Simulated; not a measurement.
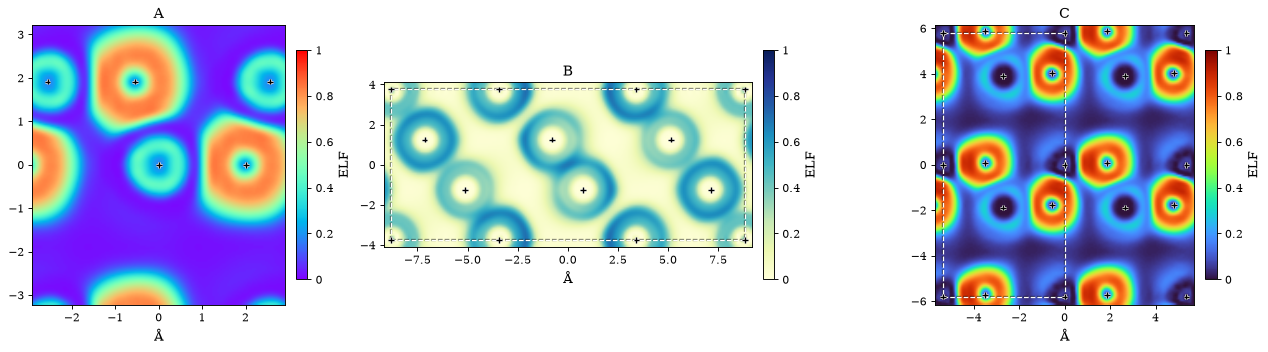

The electron localisation function of 3 systems, each on a plane through atoms (crosses mark nuclei in the plane).

Computed with DFT PBE, scalar-relativistic, plane waves, PAW.

System 1: MgO, the (110) plane of the conventional cell. Space group P6₃mc; a structure from a database of computed crystals, not necessarily the ambient phase.

```cif
data_structure
_symmetry_space_group_name_H-M 'P 1'
_symmetry_Int_Tables_number 1
_cell_length_a 3.3151
_cell_length_b 3.3151
_cell_length_c 5.1181
_cell_angle_alpha 90.000
_cell_angle_beta 90.000
_cell_angle_gamma 120.000
_cell_volume 48.71
loop_
_atom_site_label
_atom_site_type_symbol
_atom_site_fract_x
_atom_site_fract_y
_atom_site_fract_z
_atom_site_occupancy
Mg1 Mg 0.33333 0.66667 0.00618 1
Mg2 Mg 0.66667 0.33333 0.50618 1
O1 O 0.33333 0.66667 0.39842 1
O2 O 0.66667 0.33333 0.89842 1
```

System 2: AlIn$_{2}$N$_{3}$, the (11̄0) plane of the conventional cell. Space group Cmc2₁; a structure from a database of computed crystals, not necessarily the ambient phase; computed pressure about 12 GPa in this cell.

```cif
data_structure
_symmetry_space_group_name_H-M 'P 1'
_symmetry_Int_Tables_number 1
_cell_length_a 10.0615
_cell_length_b 5.7866
_cell_length_c 5.3611
_cell_angle_alpha 90.000
_cell_angle_beta 90.000
_cell_angle_gamma 90.000
_cell_volume 312.13
loop_
_atom_site_label
_atom_site_type_symbol
_atom_site_fract_x
_atom_site_fract_y
_atom_site_fract_z
_atom_site_occupancy
Al1 Al 0.00000 0.65971 0.48911 1
Al2 Al 0.50000 0.15971 0.48911 1
Al3 Al 0.00000 0.34029 0.98911 1
Al4 Al 0.50000 0.84029 0.98911 1
In1 In 0.16160 0.17491 0.48659 1
In2 In 0.66160 0.67491 0.48659 1
In3 In 0.33840 0.67491 0.48659 1
In4 In 0.83840 0.17491 0.48659 1
In5 In 0.33840 0.32509 0.98659 1
In6 In 0.83840 0.82509 0.98659 1
In7 In 0.16160 0.82509 0.98659 1
In8 In 0.66160 0.32509 0.98659 1
N1 N 0.15117 0.18087 0.88635 1
N2 N 0.65117 0.68087 0.88635 1
N3 N 0.34883 0.68087 0.88635 1
N4 N 0.84883 0.18087 0.88635 1
N5 N 0.34883 0.31913 0.38635 1
N6 N 0.84883 0.81913 0.38635 1
N7 N 0.15117 0.81913 0.38635 1
N8 N 0.65117 0.31913 0.38635 1
N9 N 0.00000 0.63051 0.83702 1
N10 N 0.50000 0.13051 0.83702 1
N11 N 0.00000 0.36949 0.33702 1
N12 N 0.50000 0.86949 0.33702 1
```

System 3: GeSb$_{4}$Te$_{4}$, the (110) plane of the conventional cell. Space group P-3m1; a structure from a database of computed crystals, not necessarily the ambient phase.

```xyz
9
Lattice="4.3300 0.0000 0.0000 -2.1650 3.7499 0.0000 0.0000 0.0000 17.6486" Properties=species:S:1:pos:R:3 pbc="T T T"
Ge    0.0000    0.0000    0.0000
Sb    0.0000    2.4999    9.6026
Sb    2.1650    1.2499    8.0460
Sb    2.1650    1.2499   13.9560
Sb    0.0000    2.4999    3.6926
Te    0.0000    2.4999   15.9635
Te    2.1650    1.2499    1.6851
Te    0.0000    0.0000   12.2476
Te    0.0000    0.0000    5.4010
```

Match each panel to its system.

Answer. Panel A is system 1, MgO: the plane holds Mg and O. Mg–O (1.99 Å): the ELF peaks at about 0.85 in the valence shell of O, 0.7 Å from its nucleus, and is about 0.35 at the midpoint; a largely ionic contact. Panel B is system 3, GeSb$_{4}$Te$_{4}$: the plane holds Ge, Sb and Te. Sb–Sb (2.94 Å): the ELF peaks at about 0.70 between the atoms. Panel C is system 2, AlIn$_{2}$N$_{3}$: the plane holds Al, In and N. Al–N (1.87 Å): the ELF peaks at about 0.90 in the valence shell of N, 0.7 Å from its nucleus, and is about 0.90 at the midpoint.

Time and hardware: 3 timed runs behind this (inputs of 4 to 12 atoms) took 15 s to 2.3 min of wall time each, on 2 to 4 threads of various AMD EPYC and Intel Xeon processors. Launch command of the longest: `dft run input.yaml --threads 2 --pin off --max-ram 5120MiB --backend cpu --events-out ev --progress --plain --runs-dir out`. The hosts were shared, and the program was a development build.
